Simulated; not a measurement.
Single-point calculation of TaN (part 2 of 2)

Continued. System: TaN (P6₃mc, 4 atoms in the cell). Method: DFT LDA+U+J, spin-orbit coupling, plane waves, PAW, U = 7 eV, J = 0.9 eV on Ta atom 1 d; U = 7 eV, J = 0.9 eV on Ta atom 2 d; cutoff 420 eV, 7×7×4 k-mesh, Gaussian smearing of 0.05 eV. The structure derives from an entry of the Crystallography Open Database. It belongs to a series of runs on one base structure; here: from atoms, default search.

Geometry of the input (Å; fractional positions):
```
3.0500  0.0000  0.0000
-1.5250  2.6414  0.0000
0.0000  0.0000  4.9400
Ta 0.3333  0.6667  0.0000
Ta 0.6667  0.3333  0.5000
N  0.3333  0.6667  0.3850
N  0.6667  0.3333  0.8850
```

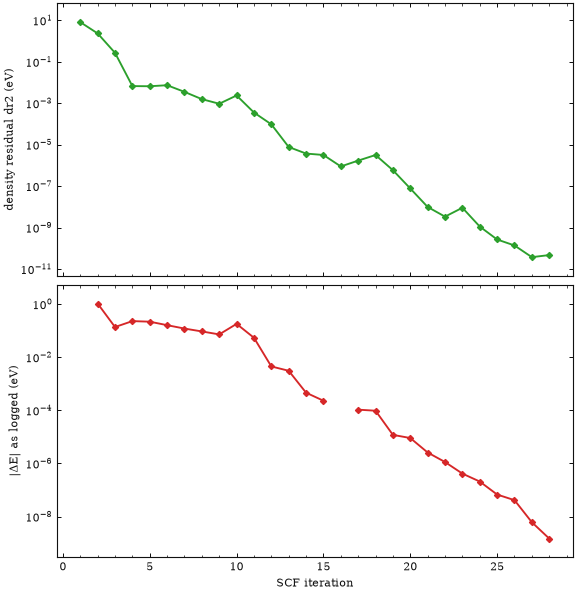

Fig. 1: Convergence of the self-consistent field: density residual dr2 and size of the energy change against the SCF iteration. The residual falls unevenly and jumps up by a factor of two or more 2 times on the way down.

```
SCF converged after 28 iterations
Magnetization: |M| = 0.1941 μB,  M = (+0.0971, +0.1681, -0.0000) μB
Absolute magnetization: 0.2257 μB (∫|m|, with the PAW one-centre terms)
Moment direction: turned by 0.0500 rad
  site 0: m = (+0.0157, +0.0272, -0.0000) μB, |m| = 0.0314 μB  (R = 0.76 Å)
  site 1: m = (+0.0157, +0.0272, +0.0000) μB, |m| = 0.0314 μB  (R = 0.76 Å)
  site 2: m = (-0.0019, -0.0033, -0.0000) μB, |m| = 0.0038 μB  (R = 0.76 Å)
  site 3: m = (-0.0019, -0.0033, +0.0000) μB, |m| = 0.0038 μB  (R = 0.76 Å)
Free energy (F): -20141.158794 eV
Harris-Foulkes:  -20141.158794 eV  (|F-HF|=5.46e-11)
Internal energy: -20141.157332 eV  (E = F + TS)
E sigma→0 (E₀):  -20141.158063 eV
Entropy (-TS):   -0.001462 eV (-0.365 meV/atom)
Fermi energy:    22.846641 eV
--- Per-component energies (eV) ---
  E_band       = -59.946606
  E_kinetic    = 1043.250504
  E_local      = -1359.762419  (includes V_loc(G=0)·N_el)
  E_nonlocal   = 141.270579
  E_hartree    = 486.921765
  E_xc         = -564.477493
  E_vxc        = -575.513324  (∫ρ·V_xc dr)
  E_hubbard    = 14.314861  (on-site DFT+U / exact-exchange correction)
  E_vhub       = 4.281563  (the Hubbard potential's part of the band-sum identity)
  E_paw        = -16581.060961  (= ΣΔE_a)
  E_vpaw       = -287.317582  (= ΣTr[D̂ρ^β])
  E_aug_tail   = 0.000586  (compensation charges beyond the density's cutoff)
  E_ewald      = -3322.312910
  E_core_change = 0.698156  (= ΣΔE_core)
  E_smearing   = -0.001462  (= −TS)
  E_closure    = 0.000000  (closes the sum)
  Σ components = -20141.158794   (vs F -20141.158794, Δ=0.00e0)
--- DFT+U+J on-site energies (Liechtenstein; fll double counting; per corrected site; eV) ---
  site 0 (l=d): U=7.0000  J=0.9000  Tr N=3.9915  E_int=47.158539  E_dc=40.001108  E_U=7.157431
  site 1 (l=d): U=7.0000  J=0.9000  Tr N=3.9915  E_int=47.158539  E_dc=40.001108  E_U=7.157431
--- Hubbard shell moments (per corrected site; Tr N, ν in electrons; μ in μ_B) ---
  shell 0: Tr N=3.9915  μ_S=(+0.0511, +0.0885, -0.0000)  μ_L=(+0.0004, +0.0007, +0.0000)  μ=(+0.0515, +0.0892, -0.0000)  ν=0.0912 along (-0.027, +0.016, -1.000)
  shell 1: Tr N=3.9915  μ_S=(+0.0511, +0.0885, +0.0000)  μ_L=(+0.0004, +0.0007, -0.0000)  μ=(+0.0515, +0.0892, +0.0000)  ν=0.0912 along (-0.027, +0.016, +1.000)
--- Forces (eV/Å), atoms counted from 1 ---
  atom   1  Ta    -0.00082494     0.00048075     2.23254494
  atom   2  Ta     0.00082494    -0.00048075     2.23254494
  atom   3  N     -0.00867762     0.00500427    -2.23254675
  atom   4  N      0.00867762    -0.00500427    -2.23254675
  max |Σ_I F_I| component: 3.62e-6 eV/Å
--- Stress (GPa, compression-positive) ---
      129.880101      -0.038402       0.000000
       -0.038401     129.835782       0.000000
        0.000000       0.000000     112.227939
  P = ⅓ Tr σ = 123.9813 GPa (1239.813 kbar)
--- Band table (eV; the first three rows and the last of 147) ---
  k-point 0: bands = ["-45.9655", "-45.9320", "-45.8573", "-45.8225", "-19.1951", "-19.1734", "-18.8482", "-18.8286", "-11.2822", "-11.2467", "-10.3440", "-10.3434", "-10.1135", "-10.1109", "-10.0843", "-10.0505", "3.4419", "3.4575", "5.1877", "5.2123", "13.6796", "13.6834", "13.8117", "13.8246", "14.1006", "14.1434", "14.5464", "14.5635", "14.7275", "14.7283", "15.1901", "15.2106", "22.1649", "22.1702", "22.1998", "22.2945", "22.5828", "22.6595", "24.4497", "24.5339", "25.4070", "25.5844", "26.0246", "26.0355"]
  k-point 1: bands = ["-45.9510", "-45.9175", "-45.8735", "-45.8389", "-19.1435", "-19.1221", "-18.8982", "-18.8782", "-11.1300", "-11.0942", "-10.3099", "-10.3093", "-10.2915", "-10.2551", "-10.1418", "-10.1416", "3.8246", "3.8398", "5.0792", "5.1011", "13.6756", "13.7159", "13.7895", "13.7927", "13.9549", "13.9732", "14.0766", "14.1073", "14.5221", "14.5233", "14.7572", "14.7735", "22.7152", "22.8495", "22.9628", "22.9923", "23.1494", "23.2174", "24.8433", "24.9512", "25.4224", "25.5594", "25.9202", "25.9227"]
  k-point 2: bands = ["-45.9130", "-45.9130", "-45.8790", "-45.8790", "-19.0200", "-19.0200", "-18.9993", "-18.9993", "-10.7343", "-10.7343", "-10.6981", "-10.6981", "-10.2266", "-10.2266", "-10.2260", "-10.2260", "4.5940", "4.5940", "4.6107", "4.6107", "13.4293", "13.4293", "13.4723", "13.4723", "14.1097", "14.1097", "14.1120", "14.1120", "14.2655", "14.2655", "14.2808", "14.2808", "24.0510", "24.0510", "24.2060", "24.2060", "24.3911", "24.3911", "24.4256", "24.4256", "24.6016", "24.6016", "24.6468", "24.6468"]
  k-point 146: bands = ["-45.8789", "-45.8789", "-45.8443", "-45.8443", "-19.1388", "-19.1388", "-19.0924", "-19.0924", "-11.0612", "-11.0612", "-10.8973", "-10.8973", "-10.4707", "-10.4707", "-10.4150", "-10.4150", "5.2779", "5.2779", "5.5832", "5.5832", "12.9699", "12.9699", "13.0494", "13.0494", "14.5660", "14.5660", "14.6931", "14.6931", "15.2620", "15.2620", "15.4048", "15.4048", "22.7110", "22.7110", "22.9579", "22.9579", "23.5575", "23.5575", "23.9834", "23.9834", "25.7623", "25.7623", "25.9968", "25.9968"]
Occupation matrices written to [file]
--- Löwdin populations: 4 sites ---
  site symbol       q [e]
     0     Ta     12.3326
     1     Ta     12.3326
     2      N      5.5518
     3      N      5.5518
  spilling = 0.006420 (of n_electrons = 36.000000)
--- Occupation matrices: 2 shells (run DFT+U table (all-electron-ortho-atomic); ε = 7.22e-4) ---
  Ta0 d_5D: site group C3v (3m)
  Ta0 d_5D spinor Tr n = 3.9915  λ = 0.291 0.300 0.330 0.343 0.424 0.434 0.457 0.465 0.473 0.473  [xz 0.49 (E 0.95) E1/2(0.58) | yz 0.51 (E 0.95) E3/2(0.72) | yz 0.50 (E 0.91) E3/2(0.58) | xz 0.40 (E 0.89) E1/2(0.72) | z2 0.79 (T2 0.98) E1/2(0.99) | z2 0.76 (T2 0.99) E1/2(0.99) | yz 0.24 (T2 0.96) E1/2(0.98) | xz 0.26 (T2 0.94) E1/2(0.85) | 2× x2-y2 0.40 (T2 0.92) E3/2(0.91)]
  Ta1 d_5D: site group C3v (3m)
  Ta1 d_5D spinor Tr n = 3.9915  λ = 0.291 0.300 0.330 0.343 0.424 0.434 0.457 0.465 0.473 0.473  [xz 0.49 (E 0.95) E1/2(0.58) | yz 0.51 (E 0.95) E3/2(0.72) | yz 0.50 (E 0.91) E3/2(0.58) | xz 0.40 (E 0.89) E1/2(0.72) | z2 0.79 (T2 0.98) E1/2(0.99) | z2 0.76 (T2 0.99) E1/2(0.99) | yz 0.24 (T2 0.96) E1/2(0.98) | xz 0.26 (T2 0.94) E1/2(0.85) | 2× x2-y2 0.40 (T2 0.92) E3/2(0.91)]
  Tr n, λ and their labels are of the run-group-symmetrised matrices; stabiliser: 4 of 24 elements of G0×{1,Θ} (closed), max defect 2.7e-5 at τ = 1.5e-4
```

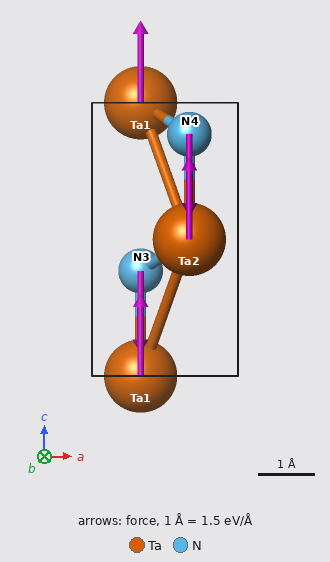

Fig. 2: Forces on the atoms as pink arrows (ball-and-stick view of the cell of the calculation, along the b axis; atoms are numbered from 1 in the order of the input). The largest act on N3, N4 (2.23 eV/Å); Ta1, Ta2 (2.23 eV/Å). The geometry is not a stationary point of this energy.

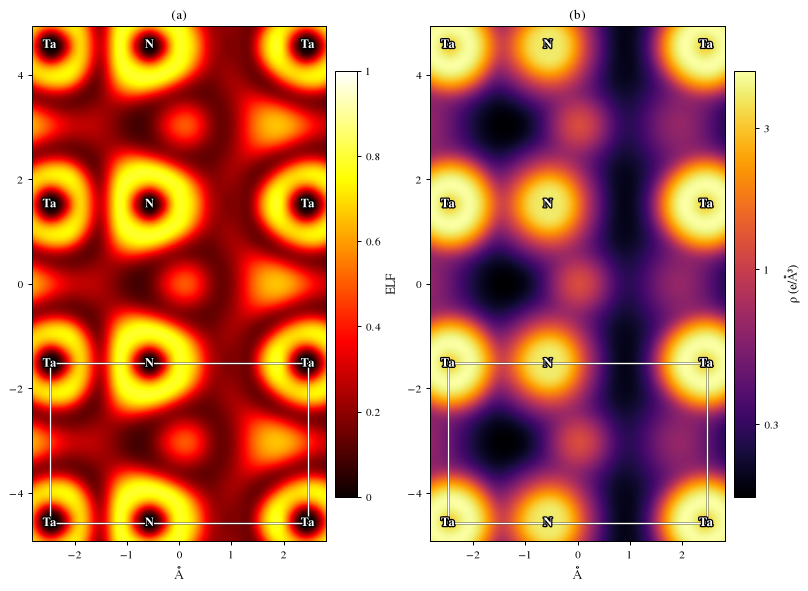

Fig. 3: (a) electron localisation function; (b) valence pseudo-density on the (11̄0) plane of the calculation cell. The section cuts through Ta and N sites. Ta–Ta (3.05 Å): the density is about 0.45 e/Å³ at the midpoint; the ELF is about 0.45 at the midpoint (no shared electron pair). Ta–N (1.90 Å): ρ is about 1.2 e/Å³ halfway; the ELF peaks at about 0.80 in the valence shell of N, 0.6 Å from its nucleus, and drops to about 0.30 between the two atoms (a polar contact without a shared pair, in a metal). Away from the nuclei the density in this plane falls to 0.17 e/Å³ at its lowest. The strong features right at Ta lie inside the PAW spheres (semicore, d or f shells) and say nothing about bonding. In a PAW calculation such maps are meaningful between the atoms, not at the nuclei.

### Results in brief

- outcome: converged
- space group (tolerance 0.01 Å): P6₃mc (186)
- electrons treated: 36
- free energy: −20141.1588 eV
- Fermi energy: 22.847 eV
- gap on the k-point mesh: none (metallic)
- net moment of the cell: 0.19 μB
- integrated absolute moment: 0.23 μB
- pressure: 123.98 GPa
- largest force (length of the vector): 2.233 eV/Å
- hardware: 4 threads of Intel Xeon (Sapphire Rapids), 16 GiB of memory available, shared host
- wall time: 54 s (CPU time 3.5 min)
- peak memory: 1.2 GiB

The program warns: the SCF threshold is looser than advised for the printed stress. The cell is under a pressure of 124 GPa at this level, so it is not at its volume of zero pressure.
